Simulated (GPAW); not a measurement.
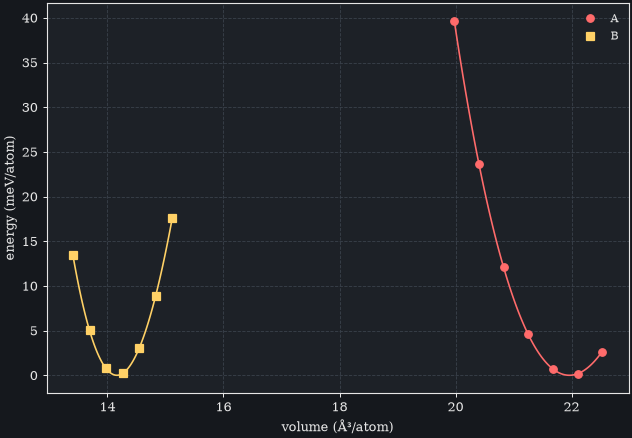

The figure compares two calculations of the energy against volume, each curve from its own zero. The first is for BeTe, space group F-43m (No. 216).

The cell holds 2 atoms.

Method: PAW DFT in plane waves, on a grid or in atomic orbitals, no spin polarisation; energies at scaled volumes of the given cell, shape and fractions fixed, counted from the fit's minimum, third-order Birch-Murnaghan fit (GPAW 26.7.0). Level: PBEsol.

k mesh 8×8×8; occupations Fermi–Dirac; smearing width 0.05 eV; potentials PAW data sets made by gpaw setup for the functional; wave cutoff 800 eV; program settings basis pw.

In the second, Te is replaced by S on all its sites, which gives BeS in the same structure. The second calculation uses k mesh 9×9×9.

Question: Which of A and B is the second calculation, and what did the change do?

Answer: B. The equilibrium volume falls from 21.96 to 14.16 Å³/atom (−36 %) and the bulk modulus rises from 60.7 to 97.2 GPa (+60 %).

V0 and the bulk modulus come from third-order Birch–Murnaghan fits.

Timing: of two timed runs behind this (PBEsol equation of state; inputs of 2 atoms), the shorter needed 67 s of wall time and the longer 85 s, on one thread of Arm Neoverse V2. The hosts were shared with other jobs.
